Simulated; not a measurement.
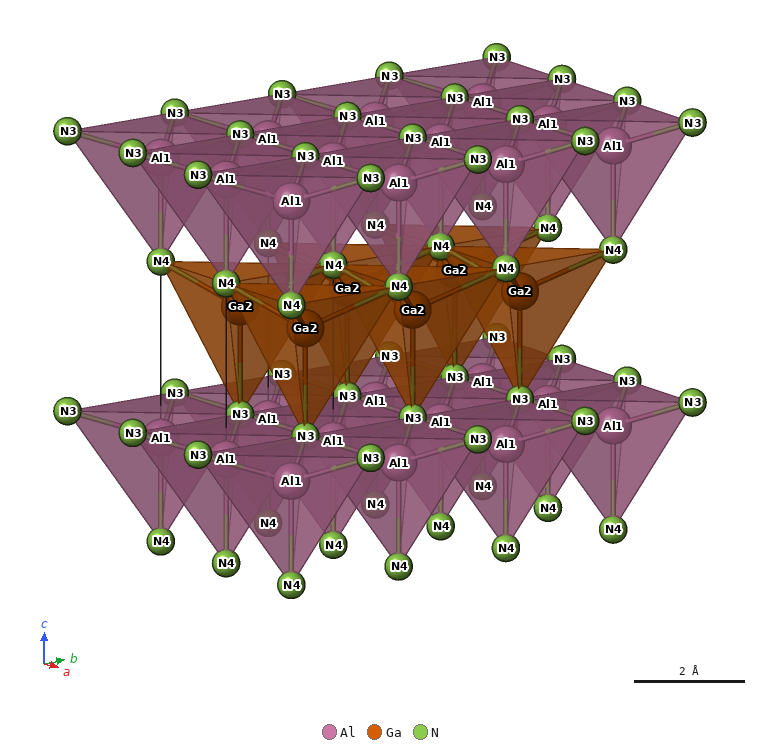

The structure as given in the input (polyhedral view of the cell of the calculation, repeated 2 × 3 × 1, seen slightly off an axis; polyhedra are completed across the faces of the cell; atoms are numbered from 1 in the order of the input). An atom can appear more than once, as a periodic image.

## Two runs on AlGaN₂

System: AlGaN₂ (P3m1, 4 atoms in the cell).
Method of the first run: DFT PBE, scalar-relativistic, plane waves, PAW, no spin polarisation.

The structure comes from a database or a generator, so it may or may not be a known phase. Text and figures count atoms from 1; the logs count them from 0 in places.

The input, the first run:
```yaml
crystal:
  lattice:
    - [3.1722200372, 0.0, 0.0]
    - [-1.5861100186, 2.7472231386, 0.0]
    - [0.0, 0.0, 5.1427843982]
  atoms:
    - { symbol: Al, position: [0.0, 0.0, 0.9992796646] }
    - { symbol: Ga, position: [0.6666666667, 0.3333333333, 0.4972499733] }
    - { symbol: "N", position: [0.6666666667, 0.3333333333, 0.1116878608] }
    - { symbol: "N", position: [0.0, 0.0, 0.6281824912] }
basis:
  ecutwfc: 420
kpoints:
  mp_grid: { grid: [12, 12, 6] }
  band_path:
    path:
      - [[0.0, 0.0, 0.0], [0.5, 0.0, 0.0], [0.33333333, 0.33333333, 0.0], [0.0, 0.0, 0.0], [0.0, 0.0, 0.5], [0.5, 0.0, 0.5], [0.33333333, 0.33333333, 0.5], [0.0, 0.0, 0.5]]
      - [[0.5, 0.0, 0.5], [0.5, 0.0, 0.0]]
      - [[0.33333333, 0.33333333, 0.5], [0.33333333, 0.33333333, 0.0]]
    npoints: 14
hamiltonian:
  xc: pbe
scf:
  occupations: { method: gaussian, width: 0.02 }
  n_extra_bands: 10
output:
  forces: true
  stress: true
  eigenvalues: true
  populations: true
  dos: { projected: true, de: 0.02, nscf_kmesh: { grid: [18, 18, 9] } }
  bader: true
  write_density: true
  write_potential: true
  elf: true
  volumetric_format: npy
```

Launched with:
```bash
dft run input.yaml --threads 1 --pin off --max-ram 2560MiB --backend cpu --events-out ev --progress --plain --runs-dir out
```

Hardware: 1 thread of Intel Xeon (Granite Rapids), 128 GiB of memory available, shared host.

Output, shortened to warnings, some set-up lines, iterations and results (the first run):
```
Basis set: ecut = 420 eV, 881 PW (Γ), exchange–correlation on 48×48×72 points (8 copies of the dense FFT grid, shifted against one another)
Symmetry: 6 space group operations
k-points: 100 of 864 (time reversal used)
Initial density: superposition of atomic densities (neutral atoms: chi_scale 0, normalization atom), corrected by the library's trained network
[...]
SCF iter   1: F=—  HF=-5092.136070 eV  |F-HF|=—  |Δ(HF+E_count)|=         —  Δρ=1.78e-3  dr2=3.22e-3  ethr=1.77e-3  ⟨swp⟩=5.8  Hψ=11262  notcnv=0  defer=3
SCF iter   2: F=—  HF=-5092.135796 eV  |F-HF|=—  |Δ(HF+E_count)|=   2.74e-4  Δρ=9.66e-4  dr2=9.24e-4  ethr=1.24e-5  ⟨swp⟩=2.2  Hψ=4188  notcnv=0  defer=197
SCF iter   3: F=—  HF=-5092.135669 eV  |F-HF|=—  |Δ(HF+E_count)|=   1.27e-4  Δρ=3.62e-4  dr2=1.15e-4  ethr=3.56e-6  ⟨swp⟩=2.6  Hψ=3974  notcnv=0  defer=197
SCF iter   4: F=—  HF=-5092.135617 eV  |F-HF|=—  |Δ(HF+E_count)|=   5.28e-5  Δρ=8.37e-5  dr2=1.84e-6  ethr=4.44e-7  ⟨swp⟩=2.0  Hψ=3310  notcnv=0  defer=197
SCF iter   5: F=—  HF=-5092.135468 eV  |F-HF|=—  |Δ(HF+E_count)|=   1.49e-4  Δρ=1.94e-5  dr2=1.22e-7  ethr=7.10e-9  ⟨swp⟩=2.1  Hψ=3278  notcnv=0  defer=197
SCF iter   6: F=-5092.135468 eV  HF=-5092.135468 eV  |F-HF|=8.16e-9  |Δ(HF+E_count)|=   4.84e-9  Δρ=6.54e-6  dr2=1.21e-8  ethr=3.85e-10  ⟨swp⟩=11.0  Hψ=13831  notcnv=0
SCF 1 converged in 6 iterations: F = -5092.135468 eV  dr2 = 1.21e-8
NSCF: frozen V_eff on 129 k-points
NSCF: frozen V_eff on 293 k-points
SCF converged after 6 iterations
Free energy (F): -5092.135468 eV
Harris-Foulkes:  -5092.135468 eV  (|F-HF|=8.16e-9)
Internal energy: -5092.135468 eV  (E = F + TS)
E sigma→0 (E₀):  -5092.135468 eV
Fermi energy:    9.552380 eV
--- Per-component energies (eV) ---
  E_band       = -5.210857
  E_kinetic    = 404.591780
  E_local      = -2577.869101  (includes V_loc(G=0)·N_el)
  E_nonlocal   = 529.569038
  E_hartree    = 1170.240048
  E_xc         = -230.017323
  E_vxc        = -241.305873  (∫ρ·V_xc dr)
  E_paw        = -2715.418203  (= ΣΔE_a)
  E_vpaw       = -460.679927  (= ΣTr[D̂ρ^β])
  E_aug_tail   = 0.000107  (compensation charges beyond the density's cutoff)
  E_ewald      = -1673.231814
  E_smearing   = -0.000000  (= −TS)
  E_closure    = 0.000000  (closes the sum)
  Σ components = -5092.135468   (vs F -5092.135468, Δ=0.00e0)
--- Forces (eV/Å), atoms counted from 1 ---
  atom   1  Al     0.00000000    -0.00000000     0.00144533
  atom   2  Ga     0.00000000     0.00000000     0.00166246
  atom   3  N      0.00000000     0.00000000    -0.00123667
  atom   4  N      0.00000000    -0.00000000    -0.00197386
  max |Σ_I F_I| component: 1.03e-4 eV/Å
--- Stress (GPa, compression-positive) ---
       -0.002430       0.000000      -0.000000
        0.000000      -0.002430       0.000000
       -0.000000       0.000000       0.017945
  P = ⅓ Tr σ = 0.0044 GPa (0.044 kbar)
--- Löwdin populations: 4 sites ---
  site symbol       q [e]
     0     Al      1.8985
     1     Ga     12.2508
     2      N      5.9432
     3      N      5.8094
  spilling = 0.003772 (of n_electrons = 26.000000)
--- Bader charges: 4 sites ---
  site symbol  charge [e]  shift [e]
     0     Al      2.4252     0.0011
     1     Ga      1.5520     0.0115
     2      N     -2.2015     0.0017
     3      N     -1.7757     0.0087
  estimated error of the sums over rays = 5.8e-4 e
```

For the second run the input was changed thus:
```diff
-  mp_grid: { grid: [12, 12, 6] }
+  mp_grid: { grid: [6, 6, 4] }
-    npoints: 14
+    npoints: 4
-  xc: pbe
+  xc: hse06
-  n_extra_bands: 10
-  dos: { projected: true, de: 0.02, nscf_kmesh: { grid: [18, 18, 9] } }
-  bader: true
+  dos: { projected: true, de: 0.02 }
+  bader: false
```

What does this change do to the results?

The total energies belong to different methods, so their difference says nothing on which is more stable or more accurate. The gap on the mesh goes from 2.69 to 3.98 eV. The pressure goes from 0.00 to −5.76 GPa. The largest force goes from 0.002 to 0.124 eV/Å. The functional changes from PBE to HSE06. The SCF takes 14 iterations against 6. The irreducible k-points go from 100 to 24. On the same kind of shared host the second run took about 4.8 times as long.

Output, shortened to warnings, some set-up lines, iterations and results (the second run):
```
Warning: output.stress: scf.convergence.dr2_threshold = 1e-7 eV (the SCF's general default) is looser than the 4e-10 eV advised for a printed stress (1e-10 eV for each atom of the cell: 4). What an SCF threshold leaves in a stress goes as its square root, and in the free energy as the threshold itself, and one threshold admits the most on a small cell: of the crystals measured, under no hybrid …
Warning: output.stress: scf.exx.energy_threshold = 1e-6 eV is looser than the 4e-8 eV advised for a stress under a hybrid functional (1e-8 eV for each atom of the cell: 4). Every SCF of the exchange loop can meet its threshold on dr2 while the loop round them stops early: no threshold on dr2 bounds what that leaves in the stress. Set scf.exx.energy_threshold to 4e-8 eV or tighter. The threshold …
Basis set: ecut = 420 eV, 881 PW (Γ), exchange–correlation on 48×48×72 points (8 copies of the dense FFT grid, shifted against one another)
Symmetry: 6 space group operations
k-points: 24 of 144 (time reversal used)
Initial density: superposition of atomic densities (neutral atoms: chi_scale 0, normalization atom), corrected by the library's trained network
[...]
SCF iter   1: F=—  HF=-5092.133667 eV  |F-HF|=—  |Δ(HF+E_count)|=         —  Δρ=1.76e-3  dr2=3.43e-3  ethr=1.77e-3  ⟨swp⟩=9.8  Hψ=2058  notcnv=0
SCF iter   2: F=-5092.133226 eV  HF=-5092.133473 eV  |F-HF|=2.47e-4  |Δ(HF+E_count)|=   1.94e-4  Δρ=8.20e-4  dr2=4.52e-4  ethr=1.32e-5  ⟨swp⟩=5.5  Hψ=1273  notcnv=0  defer=10
SCF 1 stopped early in 2 iterations: F = -5092.133226 eV  dr2 = 4.52e-4
SCF iter   1: F=—  HF=-5093.068688 eV  |F-HF|=—  |Δ(HF+E_count)|=         —  Δρ=1.31e-2  dr2=3.16e-2  ethr=1.74e-5  ⟨swp⟩=6.9  Hψ=1825  notcnv=0
SCF iter   2: F=—  HF=-5093.053760 eV  |F-HF|=—  |Δ(HF+E_count)|=   1.49e-2  Δρ=3.61e-3  dr2=4.05e-3  ethr=1.74e-5  ⟨swp⟩=4.1  Hψ=1444  notcnv=0
[... 7 lines ...]
SCF iter   2: F=—  HF=-5093.063737 eV  |F-HF|=—  |Δ(HF+E_count)|=   1.12e-7  Δρ=1.37e-5  dr2=9.56e-8  ethr=6.08e-9  ⟨swp⟩=4.0  Hψ=1154  notcnv=0
SCF iter   3: F=—  HF=-5093.063738 eV  |F-HF|=—  |Δ(HF+E_count)|=   5.98e-7  Δρ=1.17e-5  dr2=4.83e-8  ethr=1.32e-10  ⟨swp⟩=4.4  Hψ=1373  notcnv=0  defer=2
SCF iter   4: F=—  HF=-5093.063738 eV  |F-HF|=—  |Δ(HF+E_count)|=   1.10e-8  Δρ=2.13e-6  dr2=2.74e-9  ethr=1.32e-10  ⟨swp⟩=3.0  Hψ=863  notcnv=0
SCF iter   5: F=-5093.063738 eV  HF=-5093.063738 eV  |F-HF|=9.84e-10  |Δ(HF+E_count)|=   1.12e-8  Δρ=2.13e-6  dr2=1.59e-9  ethr=4.90e-12  ⟨swp⟩=4.4  Hψ=1370  notcnv=0  defer=3
SCF 3 converged in 5 iterations: F = -5093.063738 eV  dr2 = 1.59e-9
  Residual-converged pass: ⟨swp⟩=2.8  Hψ=745  notcnv=0  max |occ|·‖R‖ = 6.2e-7 eV (tolerance 6.3e-7 eV)  dr2=1.59e-9  dr2_onsite=1.57e-10  max |Δocc| = 0.0e0
hybrid outer 2: dexx = +5.888e-7 eV, tail = 1.75e-8 eV, Δε = 2.25e-3 eV (about 5.99e-5 eV left of the loop's levels), ΔF = 2.61e-3 eV/Å (tail 4.85e-4)
NSCF: frozen V_eff on 39 k-points
hybrid SCF converged: 2 outer / 12 inner (+2 warm-up), last move |dexx| = 5.89e-7 eV, tail = 1.75e-8 eV
Stability not checked: this state was not tested for a lower state beside it, because the functional holds exact exchange (a hybrid, or Hartree-Fock), whose exchange loop this test does not read (fock_operator; see scf.lower_state_search)
Free energy (F): -5093.063738 eV
Frozen-core exchange: fock
Harris-Foulkes:  -5093.063738 eV  (|F-HF|=9.84e-10)
Internal energy: -5093.063738 eV  (E = F + TS)
E sigma→0 (E₀):  -5093.063738 eV
Fermi energy:    9.348655 eV
--- Per-component energies (eV) ---
  E_band       = -57.532986
  E_kinetic    = 404.532766
  E_local      = -2580.736122  (includes V_loc(G=0)·N_el)
  E_nonlocal   = 528.720918
  E_hartree    = 1175.547069
  E_xc         = -185.642971
  E_vxc        = -193.420576  (∫ρ·V_xc dr)
  E_exx        = -79.728989  (= α·E_x^exact, valence–valence)
  E_paw        = -2682.547803  (= ΣΔE_a)
  E_vpaw       = -408.266702  (= ΣTr[D̂ρ^β])
  E_aug_tail   = 0.000103  (compensation charges beyond the density's cutoff)
  E_ewald      = -1673.231814
  E_core_change = 0.023105  (= ΣΔE_core)
  E_smearing   = -0.000000  (= −TS)
  E_closure    = -0.000000  (closes the sum)
  Σ components = -5093.063738   (vs F -5093.063738, Δ=0.00e0)
--- Forces (eV/Å), atoms counted from 1 ---
  atom   1  Al     0.00000000    -0.00000000    -0.05361357
  atom   2  Ga     0.00000000     0.00000000     0.08132097
  atom   3  N      0.00000000     0.00000000     0.09610040
  atom   4  N      0.00000000    -0.00000000    -0.12365753
  max |Σ_I F_I| component: 1.50e-4 eV/Å
--- Stress (GPa, compression-positive) ---
       -5.636495      -0.000000      -0.000000
        0.000000      -5.636495       0.000000
       -0.000000       0.000000      -6.018672
  P = ⅓ Tr σ = -5.7639 GPa (-57.639 kbar)
--- Löwdin populations: 4 sites ---
  site symbol       q [e]
     0     Al      1.8647
     1     Ga     12.1924
     2      N      5.9788
     3      N      5.8550
  spilling = 0.004194 (of n_electrons = 26.000000)
```

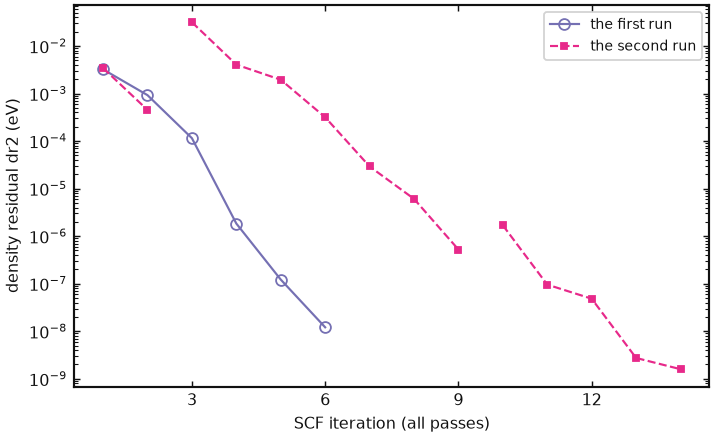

Convergence of the two runs: density residual dr2 against the SCF iteration. A break in a curve parts two SCF passes. The first run takes 6 iterations in all, and the second run takes 14.

The two runs side by side:

| quantity | the first run | the second run |
| --- | --- | --- |
| outcome | converged | converged |
| free energy per atom (eV) | −1273.0339 | −1273.2659 |
| gap on the mesh (eV) | 2.69 | 3.98 |
| pressure (GPa) | 0.00 | −5.76 |
| largest force (eV/Å) | 0.002 | 0.124 |
| SCF iterations | 6 | 14 |
| irreducible k-points | 100 | 24 |
| plane waves at Γ | 881 | 881 |
| wall time (shared host) | 46 s | 3.7 min |

For the second run: Warnings: the exchange loop's threshold is looser than advised for the stress; the SCF threshold is looser than advised for the printed stress. The cell is under a tension of 5.8 GPa at this level, so it is not at its volume of zero pressure.
